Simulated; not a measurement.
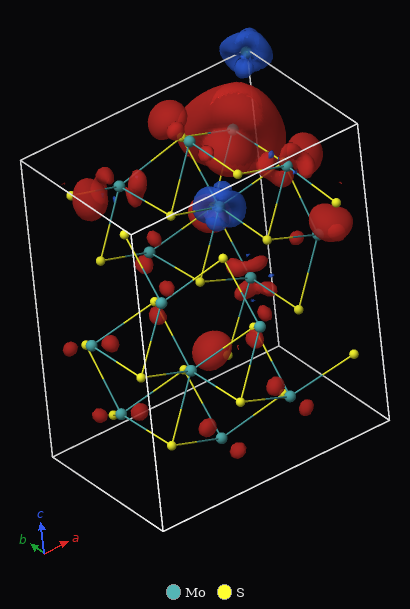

*Mo$_{13}$S$_{24}$ (cell charge +1, with a compensating background) (cell with a defect). Isosurfaces of the spin density at +0.008 (red) and −0.008 e/Å³ (blue), seen slightly off an axis. Sticks mark near contacts.*

Spin-polarised.

The calculation used DFT PBE+D3(BJ), scalar-relativistic, plane waves, PAW.

The density is the valence pseudo-density of a PAW calculation; it isn't the true density close to the nuclei.

**Describe the spin distribution.**

The largest spin moments sit on Mo: +0.5 μB in one cell of 37 atoms: with much of the spin spread outside that site. The cell of the calculation (37 atoms) carries 1.0 μB of net spin moment.

Timing: the PBE+D3(BJ) relaxation behind this (37 atoms in its input) needed 95 s (wall time) on 4 threads of Intel Xeon Platinum 8488C (Sapphire Rapids), with a peak memory of 2.8 GiB. The host was shared, and the program was a development build.
